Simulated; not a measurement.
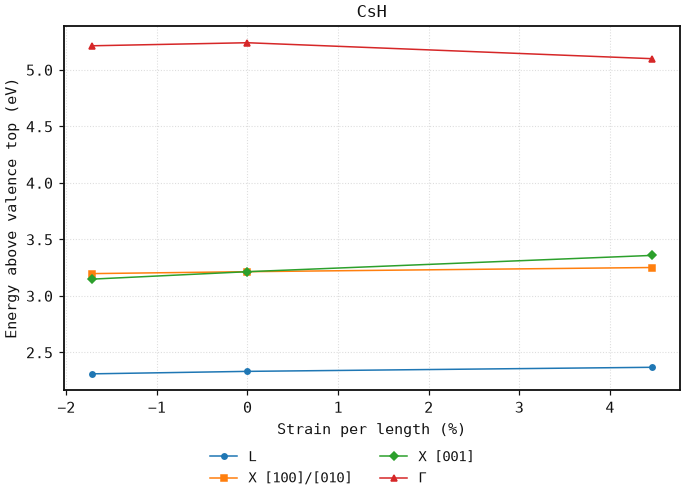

Lowest conduction level at each named k point, counted from the valence-band top at L.

System: rocksalt CsH, space group Fm-3m (No. 225), 2 atoms in the primitive cell, relaxed with r2SCAN; unstrained, cubic a = 6.378 Å. The cell is strained along z with the other two lengths held; symmetry fixes the atoms. Points keep the names of the unstrained cell; those that the strain makes unlike carry their directions on the cubic axes x, y, z. Level of theory: PBE, built-in PAW set, no spin polarisation, no spin-orbit coupling, 8×8×8 k mesh, 420 eV cutoff.

How does the strain split the X points of the conduction band?

Answer. Unstrained, the X points are equivalent. At +4.46 % the lowest conduction level is 3.25 eV at X [100]/[010] and 3.36 eV at X [001] above the valence top, a splitting of 0.11 eV, or 24 meV for each 1 % of strain on average.

Which of these conduction levels is lowest, and does that change?

Answer. The lowest is the one at L, over the whole range, so among these points the gap stays direct.

The values:
| strain | L (eV) | X [100]/[010] (eV) | X [001] (eV) | Γ (eV) |
| --- | --- | --- | --- | --- |
| −1.72 % | 2.31 | 3.20 | 3.15 | 5.21 |
| 0 % | 2.33 | 3.21 | 3.21 | 5.24 |
| +4.46 % | 2.37 | 3.25 | 3.36 | 5.10 |

Spin-orbit coupling is left out, which matters for Cs. LDA, GGA and most meta-GGA functionals understate gaps. The usual form of CsH is rocksalt. The lowest empty level at Γ is threefold here, not the s-like one.

Time and hardware: 3 timed runs behind this (PBE single point; inputs of 2 atoms) took 0.81 to 1.4 s of wall time each, on 4 threads of Arm Neoverse N1 or Intel Xeon Platinum 8259CL (Skylake/Cascade Lake). Launch command of the longest: `dft run input.yaml --threads 4 --pin off --max-ram 3686MiB --backend cpu --events-out ev --progress --plain --runs-dir out`. The hosts were shared, and the program was a development build.
